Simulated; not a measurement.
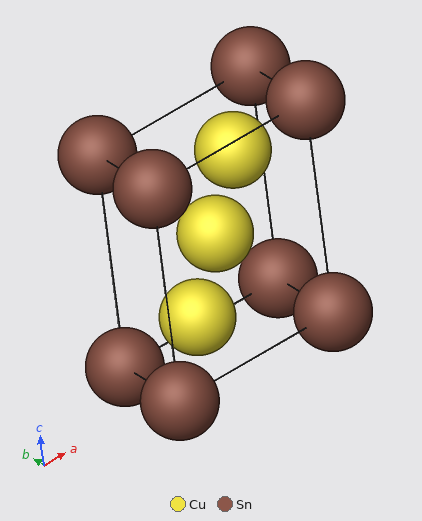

An orthographic spheres-only view of the structure, slightly off an axis. Lines trace the edges of the simulation cell.

```
CELL_PARAMETERS angstrom
0.00000 3.08384 3.08384
3.08384 0.00000 3.08384
3.08384 3.08384 0.00000
ATOMIC_POSITIONS crystal
Cu 0.50000 0.50000 0.50000
Cu 0.75000 0.75000 0.75000
Cu 0.25000 0.25000 0.25000
Sn 0.00000 0.00000 0.00000
```

Method used: DFT PBE, scalar-relativistic, plane waves, PAW. It ran with plane waves up to 420 eV, the zone sampled with 14×14×14 points, Gaussian smearing of 0.1 eV, no spin polarisation.

Q: What charge does Bader's analysis assign to each element?

A: Cu -0.11 to 0.00 e; Sn +0.22 e. Little charge moves, as in a metallic or covalent solid.

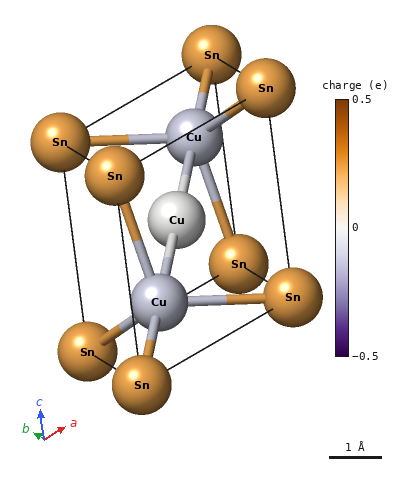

The atoms coloured by those charges.

Its origin is a structure listed in the Materials Project. Earlier steps of the study may have refined or changed the cell and positions. An electronic-structure calculation with the program was run on it.

The PBE single point behind this (4 atoms in its input) took 36 s of wall time on one thread of Intel Xeon 6975P-C (Granite Rapids), with a peak memory of 0.58 GiB. The host was shared, so the time is rough. The program was a development build.
